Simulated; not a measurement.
## MnO: 6 runs along one coordinate

System: MnO (Fm-3m, 2 atoms in the cell).
Method: Kohn-Sham DFT of a periodic cell, B3LYP, built-in PAW, spin-polarised.

The 6 runs differ only in the geometry, by an even scaling of the cell at fixed fractional positions. The structure derives from a Materials Project entry.

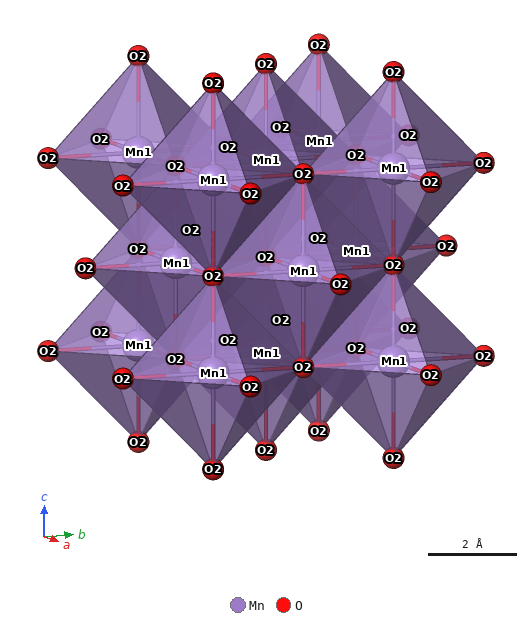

Figure 1. The structure of run 4 (polyhedral view of the cell 4 times as large as that of the calculation, set on its symmetry axes, seen slightly off an axis; polyhedra are completed across the faces of the cell; atoms are numbered from 1 in the order of the input).

## Input of run 4
```yaml
crystal:
  lattice:
    - [0.0, 2.2386359976, 2.2386359976]
    - [2.2386359976, 0.0, 2.2386359976]
    - [2.2386359976, 2.2386359976, 0.0]
  atoms:
    - { symbol: Mn, position: [0.0, 0.0, 0.0], spin: 4.0 }
    - { symbol: O, position: [0.5, 0.5, 0.5] }
hamiltonian:
  xc: b3lyp
  pseudopotentials: { kind: paw }
magnetization:
  spin_polarized: true
kpoints:
  mp_grid: { grid: [5, 5, 5] }
scf:
  occupations: { method: fermi_dirac, width: 0.05 }
output:
  forces: true
  stress: true
  eigenvalues: true
```

Command:
```bash
dft run input.yaml --threads 2 --pin off --max-ram 5632MiB --backend cpu --events-out ev --progress --plain --runs-dir out
```

Lattice vectors (Å) and fractional positions of run 4:
```
   0.000000    2.238636    2.238636
   2.238636    0.000000    2.238636
   2.238636    2.238636    0.000000
Mn  0.000000  0.000000  0.000000
O   0.500000  0.500000  0.500000
```

Run 2 differs from it as follows:
```diff
-    - [0.0, 2.2386359976, 2.2386359976]
-    - [2.2386359976, 0.0, 2.2386359976]
-    - [2.2386359976, 2.2386359976, 0.0]
+    - [0.0, 2.1938512115, 2.1938512115]
+    - [2.1938512115, 0.0, 2.1938512115]
+    - [2.1938512115, 2.1938512115, 0.0]
```

## Results, with one run withheld

| run | volume per atom (Å³) | free energy per atom, from the lowest run given (meV) | pressure (GPa) | gap on the mesh (eV) |
| --- | --- | --- | --- | --- |
| 1 | 10.339 | 51.97 | 17.82 | 1.82 |
| 2 | 10.559 | ? | ? | ? |
| 3 | 10.999 | 5.47 | 5.36 | 2.05 |
| 4 | 11.219 | 0.68 | 2.01 | 2.00 |
| 5 | 11.439 | 0.00 | −1.01 | 1.96 |
| 6 | 11.659 | 3.22 | −3.74 | 1.92 |

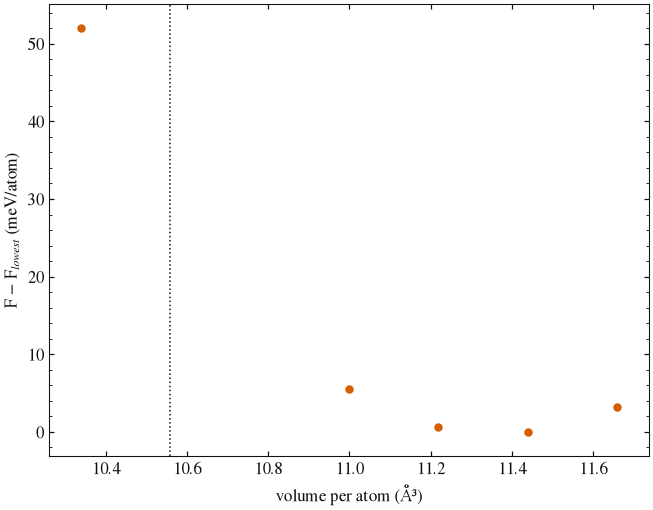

Figure 2. Free energy per atom of the runs given; the dotted line marks run 2.

What should run 2 give?

A cubic polynomial in V^(−2/3) (the Birch–Murnaghan form), fitted to the 5 runs given, misses them by at most 0.05 meV per atom. With x = V^(−2/3) − 0.20078 Å⁻², it reads F = 2.3562 + 1776.7 x + 3.1184e+05 x² + 1.2641e+06 x³ (meV per atom). At run 2 it gives 30.45 meV per atom, and the run itself gives 30.89. The slope of the fit gives a pressure −dF/dV of 13.29 GPa there, and the run prints 13.21 GPa. The two needn't agree exactly: the fit is approximate, and the printed stress carries an error of its own. The fit has its minimum at 11.360 Å³ per atom, where V d²F/dV² gives 148 GPa: the bulk modulus at this level, since symmetry fixes the shape and the positions. The gap on the mesh lies between 1.82 eV (run 1) and 2.05 eV (run 3); run 2 has 1.97 eV. These are gaps of this functional on this mesh, which can miss the band edges; they aren't the measured gap.

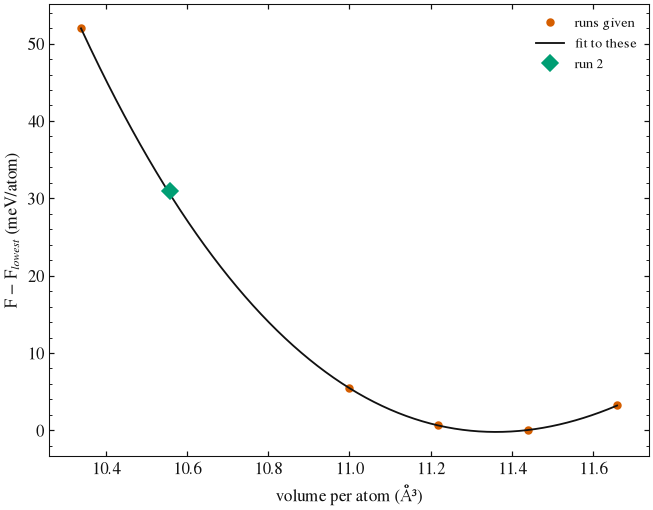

Figure 3. The fit and the withheld run.

## Output, shortened to warnings, some set-up lines, iterations and results (run 2)
```
Warning: output.stress: scf.convergence.dr2_threshold = 1e-7 eV (the SCF's general default) is looser than the 2e-10 eV advised for a printed stress (1e-10 eV for each atom of the cell: 2). What an SCF threshold leaves in a stress goes as its square root, and in the free energy as the threshold itself, and one threshold admits the most on a small cell: of the crystals measured, under no hybrid …
Warning: output.stress: scf.exx.energy_threshold = 1e-6 eV is looser than the 2e-8 eV advised for a stress under a hybrid functional (1e-8 eV for each atom of the cell: 2). Every SCF of the exchange loop can meet its threshold on dr2 while the loop round them stops early: no threshold on dr2 bounds what that leaves in the stress. Set scf.exx.energy_threshold to 2e-8 eV or tighter. The threshold …
Basis set: ecut = 420 eV, 411 PW (Γ), exchange–correlation on 48×48×48 points (8 copies of the dense FFT grid, shifted against one another)
Symmetry: 48 space group operations
k-points: 10 of 125
Initial density: superposition of atomic densities (chi_scale 0.1, normalization cell, long waves kept (reshape's long-wave potential 0.00 eV rms))
[...]
SCF iter   1: F=—  HF=-4476.257803 eV  |F-HF|=—  |Δ(HF+E_count)|=         —  Δρ=1.77e-1 (↑1.28e-1 ↓1.77e-1)  dr2=1.84e1  dr2_m=1.53e-1  M=3.609 μB ∫|m|=3.609 μB  β_m=0.30  …
SCF iter   2: F=—  HF=-4474.031059 eV  |F-HF|=—  |Δ(HF+E_count)|=    2.23e0  Δρ=5.17e-2 (↑5.17e-2 ↓2.24e-2)  dr2=5.13e-1  dr2_m=1.72e-1  M=4.217 μB ∫|m|=4.217 μB  β_m=1.00  …
SCF iter   3: F=—  HF=-4473.964885 eV  |F-HF|=—  |Δ(HF+E_count)|=   6.62e-2  Δρ=1.78e-2 (↑1.78e-2 ↓1.01e-2)  dr2=1.27e-1  dr2_m=5.18e-3  M=4.246 μB ∫|m|=4.246 μB  β_m=1.00  …
SCF iter   4: F=—  HF=-4474.014665 eV  |F-HF|=—  |Δ(HF+E_count)|=   4.98e-2  Δρ=7.91e-3 (↑7.91e-3 ↓5.71e-3)  dr2=1.87e-2  dr2_m=5.67e-4  M=4.251 μB ∫|m|=4.251 μB  β_m=0.30  …
SCF iter   5: F=—  HF=-4474.054662 eV  |F-HF|=—  |Δ(HF+E_count)|=   4.00e-2  Δρ=5.22e-3 (↑5.22e-3 ↓4.83e-3)  dr2=6.33e-3  dr2_m=9.65e-4  M=4.279 μB ∫|m|=4.279 μB  β_m=0.60  …
[... 30 lines ...]
SCF iter   9: F=-4475.102530 eV  HF=-4475.102530 eV  |F-HF|=2.43e-9  |Δ(HF+E_count)|=   1.31e-8  Δρ=2.48e-6 (↑1.28e-6 ↓2.48e-6)  dr2=3.90e-9  dr2_m=1.61e-10  M=5.000 μB …
SCF 4 converged in 9 iterations: F = -4475.102530 eV  dr2 = 3.90e-9
SCF iter   1: F=—  HF=-4475.102530 eV  |F-HF|=—  |Δ(HF+E_count)|=         —  Δρ=5.77e-6 (↑1.47e-6 ↓5.77e-6)  dr2=6.48e-9  dr2_m=2.03e-9  M=5.000 μB ∫|m|=5.000 μB  β_m=0.30  …
SCF iter   2: F=-4475.102530 eV  HF=-4475.102530 eV  |F-HF|=1.26e-10  |Δ(HF+E_count)|=  6.88e-10  Δρ=1.18e-6 (↑1.18e-6 ↓8.63e-7)  dr2=2.05e-10  dr2_m=1.48e-10  M=5.000 μB …
SCF 5 converged in 2 iterations: F = -4475.102530 eV  dr2 = 2.05e-10
  Residual-converged pass: ⟨swp⟩=2.5  Hψ=551  notcnv=0  max |occ|·‖R‖ = 2.4e-6 eV (tolerance 2.4e-6 eV)  dr2=2.06e-10  dr2_m=1.48e-10  dr2_onsite=9.77e-11  max |Δocc| = 4.3e-19
hybrid outer 4: dexx = +7.157e-10 eV, tail = 9.11e-10 eV, Δε = 1.48e-4 eV (about 3.96e-5 eV left of the loop's levels), ΔF = 8.87e-30 eV/Å (tail inf)
this state was not tested for a lower state beside it, because the functional holds exact exchange (a hybrid, or Hartree-Fock), whose exchange loop this test does not read (fock_operator); the stability check (scf.self_checks: high) cannot read this state: a pseudopotential is PAW: the check reads …
hybrid SCF converged: 4 outer / 22 inner (+13 warm-up), last move |dexx| = 7.16e-10 eV, tail = 9.11e-10 eV
Magnetization: 5.0000 μB (13.0000 up, 8.0000 down)
Absolute magnetization: 5.0000 μB (∫|ρ↑−ρ↓|, with the PAW one-centre terms)
Spin contamination: 0.0030 ħ² per cell (⟨S²⟩ above its minimum at these occupations)
Per-site moments (μB) at R_I (Å): [(4.253493491905587, 0.90496362474375), (0.2801477403743198, 0.90496362474375)]
Free energy (F): -4475.102530 eV
Frozen-core exchange: fock
Harris-Foulkes:  -4475.102530 eV  (|F-HF|=1.26e-10)
Internal energy: -4475.102530 eV  (E = F + TS)
E sigma→0 (E₀):  -4475.102530 eV
Fermi energy:    13.814498 eV
--- Per-component energies (eV) ---
  E_band       = -280.081540
  E_kinetic    = 477.523327
  E_local      = -2195.562143  (includes V_loc(G=0)·N_el)
  E_nonlocal   = 305.408717
  E_hartree    = 886.067338
  E_xc         = -151.220526
  E_vxc        = -192.073115  (∫ρ·V_xc dr)
  E_exx        = -76.628538  (= α·E_x^exact, valence–valence)
  E_paw        = -1435.102648  (= ΣΔE_a)
  E_vpaw       = -294.257941  (= ΣTr[D̂ρ^β])
  E_aug_tail   = 0.002475  (compensation charges beyond the density's cutoff)
  E_ewald      = -2285.460310
  E_core_change = -0.130223  (= ΣΔE_core)
  E_smearing   = -0.000000  (= −TS)
  E_closure    = 0.000000  (closes the sum)
  Σ components = -4475.102530   (vs F -4475.102530, Δ=0.00e0)
--- Forces (eV/Å), atoms counted from 1 ---
  atom   1  Mn     0.00000000     0.00000000    -0.00000000
  atom   2  O      0.00000000     0.00000000     0.00000000
  max |Σ_I F_I| component: 2.84e-29 eV/Å
--- Stress (GPa, compression-positive) ---
       13.212024       0.000000       0.000000
        0.000000      13.212024      -0.000000
        0.000000       0.000000      13.212024
  P = ⅓ Tr σ = 13.2120 GPa (132.120 kbar)
```

The program warns: no lower state was ruled out; the exchange loop's threshold is looser than advised for the stress; the SCF threshold is looser than advised for the printed stress. Points of doubt noted for this run: forces on files of another functional; state may lie high.

Time and hardware: 6 timed runs behind this (B3LYP single point; inputs of 2 atoms) took 13 to 16 s of wall time each (median 15 s), on 2 threads of Arm Neoverse V2. The hosts were shared, so the times are rough. The program was a development build.
